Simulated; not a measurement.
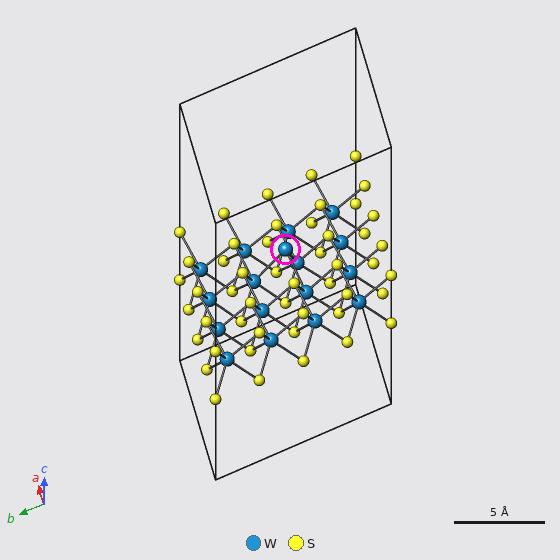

We look at a ball-and-stick model of the crystal from a general direction. The wireframe shows the supercell. The host is WS₂, in a cell of 48 sites, and the cell carries a charge of -1. A ring marks the defect's site.

### Which defect is modelled here, and what are its neighbours?

Tungsten on a sulfur site (an antisite). It is bonded to three W in a trigonal pyramidal arrangement at about 2.7 Å. Not all metal-metal contacts are counted.

Theory: DFT PBE+D3(BJ), scalar-relativistic, plane waves, PAW. Numerical settings: an energy cutoff of 420 eV, k-points on a 2×2×2 grid, Gaussian smearing of 0.01 eV, collinear spins.

### Does the calculation give a net moment?

Yes, 3.0 μB in the cell.

The atoms were relaxed in the host's cell with DFT PBE+D3(BJ), scalar-relativistic, plane waves, PAW.

Timing: the PBE+D3(BJ) relaxation behind this (48 atoms in its input) took 13 min of wall time on 4 threads of Arm Neoverse V2, with a peak memory of 8.1 GiB. The machine was shared, and the program was a development build.
